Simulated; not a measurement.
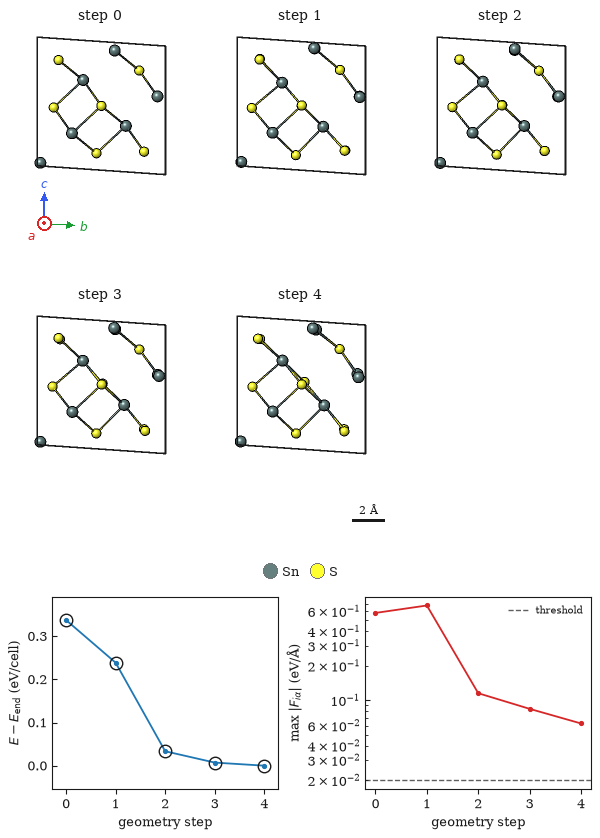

Frames of a relaxation of a defect cell of composition Sn$_{11}$S$_{12}$, marked on the history of the run. Style: ball-and-stick. Shown: the cell of the calculation (origin shifted), along the a axis.

Case: Sn vacancy, atoms relaxed.

Theory: DFT PBEsol, scalar-relativistic, plane waves, PAW. Settings: plane-wave cutoff 420 eV; k-point mesh 4 × 4 × 4; occupations gaussian; smearing width 0.1 eV; no spin polarisation; atoms relaxed in a fixed cell; force threshold 0.02 eV/Å; at most 50 steps.

Question: What happens along the run?

Answer: The run was cut off at its time limit before it had confirmed the relaxation, so the last structure need not be the relaxed one. The atom that moves furthest is an S atom (0.28 Å along [0 1 1]). Largest moves by element: S 0.28 Å, Sn 0.14 Å. The cell doesn't change. Near-neighbour distances that change, for instance: S–Sn 2.869 → 2.692 Å, S–Sn 2.869 → 3.023 Å, S–Sn 2.869 → 2.968 Å, S–Sn 2.869 → 2.772 Å. Bond angles that change, for instance: S–Sn–S 84.5° → 95.7°, S–Sn–S 168.9° → 178.5°, Sn–S–Sn 168.9° → 175.7°. The energy falls by 0.337 eV per cell of the calculation in 4 geometry steps. The largest force component goes from 0.58 to 0.063 eV/Å. The run took 5.7 min on 4 threads of Arm Neoverse V2 (shared host), peak memory 2.3 GiB. From step 0 to 1: Sn atoms move most (0.19 Å), energy −98.7 meV per cell of the calculation. From step 1 to 2: Sn atoms move most (0.10 Å), energy −0.205 eV per cell of the calculation. From step 2 to 3: S atoms move most (0.07 Å), energy −26.3 meV per cell of the calculation. From step 3 to 4: an S atom moves most (0.17 Å), energy −7.1 meV per cell of the calculation.

```csv
step,"E − E(0), meV/atom","largest force component, eV/Å"
0,0.00,0.5793
1,-4.29,0.6729
2,-13.22,0.1152
3,-14.36,0.0841
4,-14.67,0.0627
```

Limits of the set-up: the periodic images lie only 8.1 Å apart, so the values are limited by the cell's size.
